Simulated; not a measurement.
# LaInPt: geometry relaxation (part 1 of 2)

The run: geometry relaxation of LaInPt (P-62m, 9 atoms in the cell). Method and program: DFT r2SCAN, scalar-relativistic, plane waves, PAW, no spin polarisation.

The structure derives from a Materials Project entry. Figures and captions count atoms from 1; the log counts them from 0 in places.

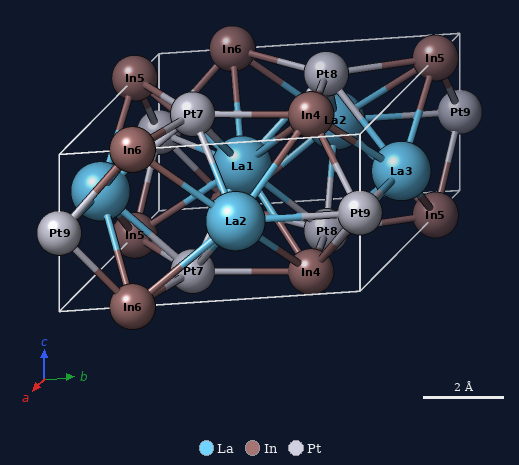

Figure 1. The starting structure (ball-and-stick view of the cell of the calculation, seen at an oblique angle; atoms are numbered from 1 in the order of the input).

### Input
```yaml
crystal:
  lattice:
    - [7.6966073076, 0.0, 0.0]
    - [-3.8483036538, 6.6654574513, 0.0]
    - [0.0, 0.0, 4.2086350965]
  atoms:
    - { symbol: La, position: [0.4137527774, 0.4137527774, 0.5] }
    - { symbol: La, position: [0.0, 0.5862472226, 0.5] }
    - { symbol: La, position: [0.5862472226, 0.0, 0.5] }
    - { symbol: In, position: [0.7560940932, 0.7560940932, 0.0] }
    - { symbol: In, position: [0.2439059068, 0.0, 0.0] }
    - { symbol: In, position: [0.0, 0.2439059068, 0.0] }
    - { symbol: Pt, position: [0.6666666667, 0.3333333333, 0.0] }
    - { symbol: Pt, position: [0.3333333333, 0.6666666667, 0.0] }
    - { symbol: Pt, position: [0.0, 0.0, 0.5] }
basis:
  ecutwfc: 500
  ecutrho_ratio: 4
kpoints:
  mp_grid: { grid: [6, 6, 8] }
hamiltonian:
  xc: r2scan
scf:
  occupations: { method: gaussian, width: 0.05 }
output:
  forces: true
  stress: true
  eigenvalues: true
relax:
  f_tol: 0.01
  max_steps: 40
  cell: { stress_tol: 0.1, fix: [volume] }
```

Command:
```bash
dft run input.yaml --threads 4 --pin off --max-ram 10240MiB --backend cpu --events-out ev --progress --plain --runs-dir out
```

### Output
```
Engine: dft, aarch64-unknown-linux-gnu
Pseudopotentials: kind: paw
Pseudopotential: La, paw, valence charge 11, recommended cutoff 500 eV (meta_gga), La.paw
Pseudopotential: In, paw, valence charge 13, recommended cutoff 500 eV (meta_gga), In.paw
Pseudopotential: Pt, paw, valence charge 18, recommended cutoff 500 eV (meta_gga), Pt.paw
Functional definition: r2SCAN
  parameter k0 = 0.174
  parameter k1 = 0.065
  parameter a1 = 4.9479
  exchange = r2scan_x(k0 = k0, k1 = k1, a1 = a1)
  correlation = r2scan_c
Crystal: 9 atoms, lattice volume = 215.909 Å³
Basis set: ecut = 500 eV, 5445 PW (Γ), exchange–correlation on 240×240×128 points (64 copies of the dense FFT grid, shifted against one another)
Bands: 76, of which v1, the nominal top of the filled ones, is band 63 counted from 1 (62 counted from 0)
Symmetry: 12 space group operations
Space group: P-62m (ITA 189), of the structure as read, at distance tolerance 6.0e-5 Å
k-points: 35 of 288 (time reversal used)
Non-local potential: La, projectors of the file, l = 0: 3, l = 1: 2, l = 2: 2, l = 3: 3
Non-local potential: In, projectors of the file, l = 0: 2, l = 1: 2, l = 2: 2, l = 3: 2
Non-local potential: Pt, projectors of the file, l = 0: 3, l = 1: 2, l = 2: 2, l = 3: 1
PAW form: soft (Blöchl's): semilocal exchange-correlation on the pseudo side does not see the compensation charge
PAW frozen core: La, regenerated for the run's functional (the file was generated under x = pbe(κ = 0.804, μ = 0.2195149727645171), c = pbe(β = 0.06672455060314922))
PAW frozen core: In, regenerated for the run's functional (the file was generated under x = pbe(κ = 0.804, μ = 0.2195149727645171), c = pbe(β = 0.06672455060314922))
PAW frozen core: Pt, regenerated for the run's functional (the file was generated under x = pbe(κ = 0.804, μ = 0.2195149727645171), c = pbe(β = 0.06672455060314922))
PAW one-centre angular grid: La, 974 points (default); XC on 160 Gauss nodes
PAW one-centre angular grid: In, 590 points (default); XC on 289 of its mesh's 2783 points in the sphere
PAW one-centre angular grid: Pt, 590 points (default); XC on 160 Gauss nodes
Initial density: superposition of atomic densities (neutral atoms: chi_scale 0, normalization atom), corrected by the library's trained network
Initial wavefunctions: pseudopotential atomic-orbital guess
Functional: x = r2scan, c = r2scan; τ floored in thin density (d = 2e-4 eV/Å³)
SCF iter   1: F=—  HF=-73249.715558 eV  |F-HF|=—  |Δ(HF+E_count)|=         —  Δρ=1.46e-2  dr2=9.16e-1  dr2_τ=1.05e-1  ethr=1.77e-3  ⟨swp⟩=7.6  Hψ=10434  notcnv=0  defer=40
preconditioner: auto → Kerker (q_TF=auto, 2.494 Å⁻¹)  [metal: Δε(μ)=0.008 eV  Ē_g=11.652 eV  σ=0.050 eV  W_gap=0.09  n_scr=68 (ndim 8)  ℏωp=24.8 eV  f_vac=0.000  D(μ)=7.99/eV (n_scr^D=68)]
SCF iter   2: F=—  HF=-73249.784009 eV  |F-HF|=—  |Δ(HF+E_count)|=   6.85e-2  Δρ=4.94e-3  dr2=1.06e-1  dr2_τ=2.46e-2  ethr=7.27e-4  ⟨swp⟩=3.9  Hψ=4182  notcnv=0  defer=242
SCF iter   3: F=—  HF=-73249.776049 eV  |F-HF|=—  |Δ(HF+E_count)|=   7.96e-3  Δρ=2.27e-3  dr2=2.40e-2  dr2_τ=5.04e-4  ethr=8.40e-5  ⟨swp⟩=4.3  Hψ=4104  notcnv=0  defer=242
SCF iter   4: F=—  HF=-73249.774257 eV  |F-HF|=—  |Δ(HF+E_count)|=   1.79e-3  Δρ=6.07e-4  dr2=1.75e-3  dr2_τ=4.56e-5  ethr=1.91e-5  ⟨swp⟩=3.8  Hψ=4263  notcnv=0  defer=242
SCF iter   5: F=—  HF=-73249.774416 eV  |F-HF|=—  |Δ(HF+E_count)|=   1.59e-4  Δρ=2.64e-4  dr2=3.12e-4  dr2_τ=3.97e-5  ethr=1.39e-6  ⟨swp⟩=2.0  Hψ=3885  notcnv=0  defer=242
SCF iter   6: F=—  HF=-73249.774426 eV  |F-HF|=—  |Δ(HF+E_count)|=   9.77e-6  Δρ=1.11e-4  dr2=3.61e-5  dr2_τ=7.71e-6  ethr=2.48e-7  ⟨swp⟩=2.0  Hψ=3315  notcnv=0  defer=242
SCF iter   7: F=—  HF=-73249.774221 eV  |F-HF|=—  |Δ(HF+E_count)|=   2.05e-4  Δρ=3.18e-5  dr2=3.25e-6  dr2_τ=1.62e-7  ethr=2.87e-8  ⟨swp⟩=2.0  Hψ=3422  notcnv=0  defer=242
SCF iter   8: F=—  HF=-73249.774223 eV  |F-HF|=—  |Δ(HF+E_count)|=   1.79e-6  Δρ=1.13e-5  dr2=3.93e-7  dr2_τ=2.19e-8  ethr=2.58e-9  ⟨swp⟩=2.0  Hψ=4117  notcnv=0  defer=242
SCF iter   9: F=-73249.774223 eV  HF=-73249.774223 eV  |F-HF|=1.64e-8  |Δ(HF+E_count)|=   2.43e-7  Δρ=3.79e-6  dr2=5.43e-8  dr2_τ=2.77e-9  ethr=7.94e-11  ⟨swp⟩=18.3  Hψ=15158  notcnv=0
SCF 1 converged in 9 iterations: F = -73249.774223 eV  dr2 = 5.43e-8
  greatest PAW one-centre occupation: 1.000 electrons in one spin orbital (limit 2), on the Pt atom at site 8 (counted from 0), in its partial waves of l = 0
relax step   1: F+E_penalty+E_count = -73249.77422309 eV  Δ(F+E_penalty+E_count) = +0.000e0 eV  max|allowed force component| = 1.007e-2 eV/Å  Δτ_max = 0.0000 Å  P = +0.020 GPa  Ω = 215.909 Å³  fix = [volume]  reactions: volume +0.020 GPa  (9 SCF iters, dr2 threshold 1.00e-7 eV, accepted)
Initial density: handed on by an earlier stage of this run
Initial wavefunctions: those handed on with the density
iter 1 solved again at ethr=4.51e-8 eV; its pass at ethr=3.10e-3 eV (dr2=5.69e-5 eV) is discarded
SCF iter   1: F=—  HF=-73249.774156 eV  |F-HF|=—  |Δ(HF+E_count)|=         —  Δρ=1.16e-4  dr2=5.07e-5  dr2_τ=2.79e-4  ethr=4.51e-8  ⟨swp⟩=3.0  Hψ=12776  notcnv=0
preconditioner: auto → Kerker (q_TF=auto, 2.494 Å⁻¹)  [metal: Δε(μ)=0.017 eV  Ē_g=11.328 eV  σ=0.050 eV  W_gap=0.19  n_scr=56 (ndim 8)  ℏωp=24.8 eV  f_vac=0.000  D(μ)=8.87/eV (n_scr^D=68)]
SCF iter   2: F=—  HF=-73249.774489 eV  |F-HF|=—  |Δ(HF+E_count)|=   3.33e-4  Δρ=6.16e-5  dr2=1.01e-5  dr2_τ=4.13e-7  ethr=4.03e-8  ⟨swp⟩=2.0  Hψ=4446  notcnv=0
SCF iter   3: F=—  HF=-73249.774249 eV  |F-HF|=—  |Δ(HF+E_count)|=   2.40e-4  Δρ=2.70e-5  dr2=2.60e-6  dr2_τ=1.63e-7  ethr=8.04e-9  ⟨swp⟩=2.3  Hψ=3307  notcnv=0
SCF iter   4: F=—  HF=-73249.774249 eV  |F-HF|=—  |Δ(HF+E_count)|=   3.26e-8  Δρ=9.83e-6  dr2=5.78e-7  dr2_τ=8.59e-8  ethr=2.07e-9  ⟨swp⟩=2.0  Hψ=3501  notcnv=0
SCF iter   5: F=—  HF=-73249.774249 eV  |F-HF|=—  |Δ(HF+E_count)|=   2.96e-8  Δρ=5.12e-6  dr2=7.97e-8  dr2_τ=3.43e-9  ethr=4.59e-10  ⟨swp⟩=2.0  Hψ=3341  notcnv=0
SCF iter   6: F=—  HF=-73249.774249 eV  |F-HF|=—  |Δ(HF+E_count)|=   1.80e-8  Δρ=1.57e-6  dr2=1.34e-8  dr2_τ=2.32e-10  ethr=6.32e-11  ⟨swp⟩=2.0  Hψ=3546  notcnv=0
SCF iter   7: F=-73249.774249 eV  HF=-73249.774249 eV  |F-HF|=7.13e-10  |Δ(HF+E_count)|=  7.86e-10  Δρ=7.08e-7  dr2=2.02e-9  dr2_τ=1.34e-10  ethr=5.03e-12  ⟨swp⟩=12.2  Hψ=13648  notcnv=0
SCF 2 converged in 7 iterations: F = -73249.774249 eV  dr2 = 2.02e-9
relax step   2: F+E_penalty+E_count = -73249.77424920 eV  Δ(F+E_penalty+E_count) = -2.611e-5 eV  max|allowed force component| = 8.286e-3 eV/Å  Δτ_max = 0.0015 Å  P = +0.005 GPa  Ω = 215.909 Å³  energy of the carried Pulay correction = +1.296e-15 eV  fix = [volume]  reactions: volume +0.005 GPa  (7 SCF iters, dr2 threshold 6.33e-9 eV, accepted)
Initial wavefunctions: pseudopotential atomic-orbital guess (no wavefunctions were taken with the density)
iter 1 solved again at ethr=1.70e-7 eV; its pass at ethr=3.10e-3 eV (dr2=2.15e-4 eV) is discarded
SCF iter   1: F=—  HF=-73249.774452 eV  |F-HF|=—  |Δ(HF+E_count)|=         —  Δρ=6.76e-6  dr2=4.83e-9  dr2_τ=4.04e-9  ethr=1.70e-7  ⟨swp⟩=4.0  Hψ=18446  notcnv=0
eigensolver tolerance schedule: the retry pair's looser diagonalisation over-reported the residual by 44477.55 of it (diagonalisation noise at an unbounded share of the residual, at the tolerance the schedule requests for it); recorded, not acted on — ethr = c·dr2/N_el stays at c = 1.0e-1
preconditioner: auto → Kerker (q_TF=auto, 2.494 Å⁻¹)  [metal: Δε(μ)=0.017 eV  Ē_g=11.329 eV  σ=0.050 eV  W_gap=0.19  n_scr=56 (ndim 8)  ℏωp=24.8 eV  f_vac=0.000  D(μ)=8.89/eV (n_scr^D=68)]
SCF iter   2: F=—  HF=-73249.774245 eV  |F-HF|=—  |Δ(HF+E_count)|=   2.07e-4  Δρ=3.45e-6  dr2=1.86e-9  dr2_τ=1.05e-8  ethr=3.83e-12  ⟨swp⟩=4.1  Hψ=7379  notcnv=0
SCF iter   3: F=—  HF=-73249.774245 eV  |F-HF|=—  |Δ(HF+E_count)|=   3.30e-7  Δρ=1.30e-6  dr2=4.87e-10  dr2_τ=1.46e-9  ethr=1.48e-12  ⟨swp⟩=2.0  Hψ=4343  notcnv=0
SCF iter   4: F=-73249.774245 eV  HF=-73249.774245 eV  |F-HF|=5.82e-11  |Δ(HF+E_count)|=   5.33e-8  Δρ=1.54e-7  dr2=8.88e-11  dr2_τ=1.11e-11  ethr=1.00e-12  ⟨swp⟩=10.6  Hψ=10310  notcnv=0
SCF 3 converged in 4 iterations: F = -73249.774245 eV  dr2 = 8.88e-11
relax step   3: F+E_penalty+E_count = -73249.77424515 eV  Δ(F+E_penalty+E_count) = +4.048e-6 eV  max|allowed force component| = 8.290e-3 eV/Å  Δτ_max = 0.0000 Å  P = +0.006 GPa  Ω = 215.909 Å³  fix = [volume]  reactions: volume +0.006 GPa  stress off target by 1.40e-3 GPa on what of the cell is left free  SCF on the basis re-selected at this cell (its energy is not comparable with the rows above)  (4 SCF iters)
```

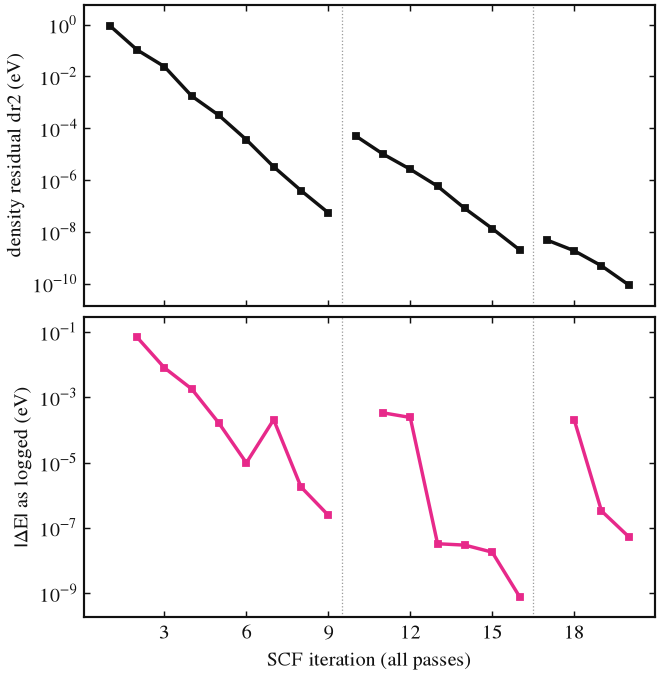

Figure 2. Convergence of the self-consistent field: density residual dr2 and size of the energy change against the SCF iteration. The dotted lines part the SCF passes of the relaxation: geometry steps, rejected trials and re-solves on a re-selected basis. The passes take 9, 7 and 4 iterations.

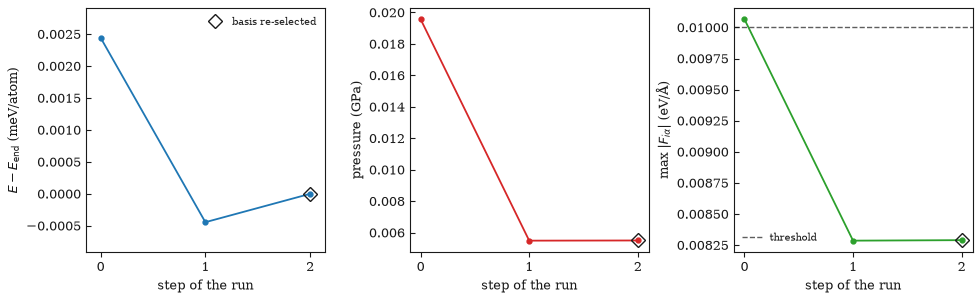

Figure 3. Progress of the relaxation, step by step (the first geometry is step 0 here and step 1 in the log). The atoms keep their places relative to the cell (all moves are under 0.005 Å). The space group stays P-62m (No. 189). The energy falls by next to nothing (0.0 meV per atom) in 1 geometry step. Largest force component: 0.01 eV/Å at the start, 0.0083 eV/Å at the end. The pressure goes from 0.02 to 0.01 GPa. A last SCF at the same geometry on a re-selected plane-wave basis shifts the energy by +0.0 meV per atom.

```
basis re-selected at this cell: Δ(F+E_penalty+E_count) = +4.048e-6 eV, ΔP = +0.000 GPa vs the last step (what re-selecting the basis moved, of the pressure what is left beyond the Pulay correction that the steps carried, after the strain that the cell walked since its last selection, with what the two solves' SCF thresholds leave and, on support functions, any second-order correction that the steps lacked; it is no measure of the basis error at this ecutwfc). This SCF's stress stands 1.40e-3 GPa from its target on what of the cell is left free (relax.cell.stress_tol is 1.00e-1 GPa) and its largest allowed force component is 8.29e-3 eV/Å (relax.f_tol is 1.00e-2 eV/Å): within both
SCF converged after 4 iterations
Free energy (F): -73249.774245 eV
Harris-Foulkes:  -73249.774245 eV  (|F-HF|=5.82e-11)
Internal energy: -73249.763138 eV  (E = F + TS)
E sigma→0 (E₀):  -73249.768691 eV
Entropy (-TS):   -0.011108 eV (-1.234 meV/atom)
Fermi energy:    14.340856 eV
```

The r2SCAN fixed-volume relaxation behind this (9 atoms in its input) needed 3.4 min of wall time on 4 threads of Arm Neoverse N1, with a peak memory of 1.4 GiB. The host was shared, and the program was a development build.
